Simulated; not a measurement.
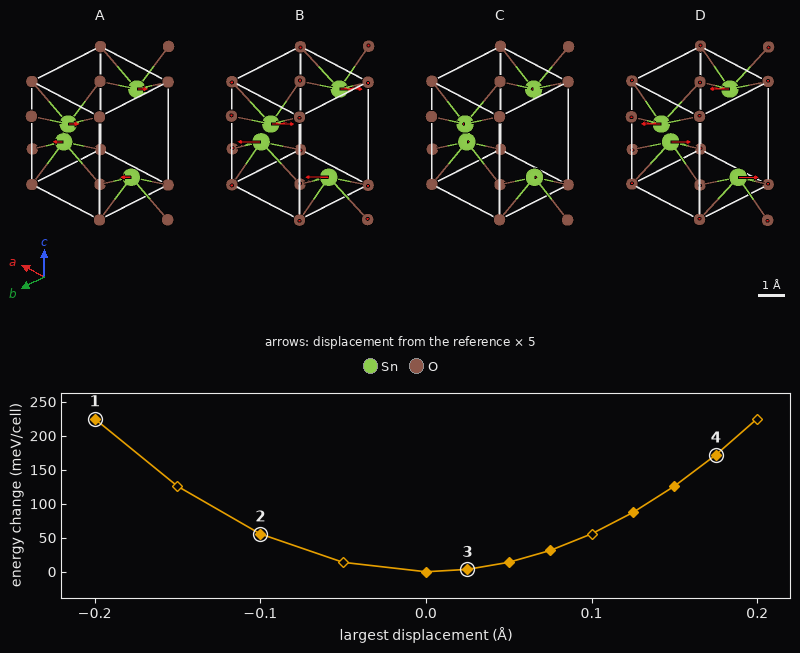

Energy scan for solid SnO (P4/nmm), in which a normal mode at the zone centre (one arbitrary combination within a set of 2 degenerate modes) is frozen in with the cell fixed, the amplitude being the largest displacement of an atom. The frames are shuffled; the numbered points of the plot belong to them. Hollow markers are points alike by symmetry, not computed again. Style: ball-and-stick. Shown: the cell of the calculation, from a free direction. Red arrows: displacements from the reference.

All numbers below come from DFT PBEsol, scalar-relativistic, plane waves, PAW. Settings: plane-wave cutoff 420 eV; k-point mesh 12 × 12 × 10; occupations gaussian; smearing width 0.15 eV; no spin polarisation. Energies (free energies at the smearing named) are counted from the relaxed crystal.

> Match the frames to the points.

Point 1 is frame B (the amplitude −0.20 Å, 225.1 meV/cell); 2 is frame A (the amplitude −0.10 Å, 55.7 meV/cell); 3 is frame C (the amplitude 0.025 Å, 3.5 meV/cell); 4 is frame D (the amplitude 0.175 Å, 171.8 meV/cell). The harmonic wavenumber of the mode is 113 cm⁻¹, a stable vibration. The lowest computed point lies at the amplitude 0.00 Å (0.0 meV/cell). At the ends of the scan the energy is 225.1 meV/cell (−0.20 Å) and 225.1 meV/cell (0.20 Å). The well is symmetric. At the highest point the shortest interatomic distance is 2.13 Å, against 2.22 Å in the reference.

Limits of the set-up: layers or molecules are held without a dispersion correction, so any spacing between them is unreliable.

Wall-clock times, where recorded: PBEsol single point (9 runs, 4 atoms), 4.5 to 8.7 s each; PBEsol phonon run, 58 s. They ran on 2 threads of Intel Xeon 6975P-C (Granite Rapids). Launch command: `dft run input.yaml --threads 2 --pin off --max-ram 5120MiB --backend cpu --events-out ev --progress --plain --runs-dir out`. Each time covers all that its run computed. The hosts were shared with other jobs. The program was a development build.
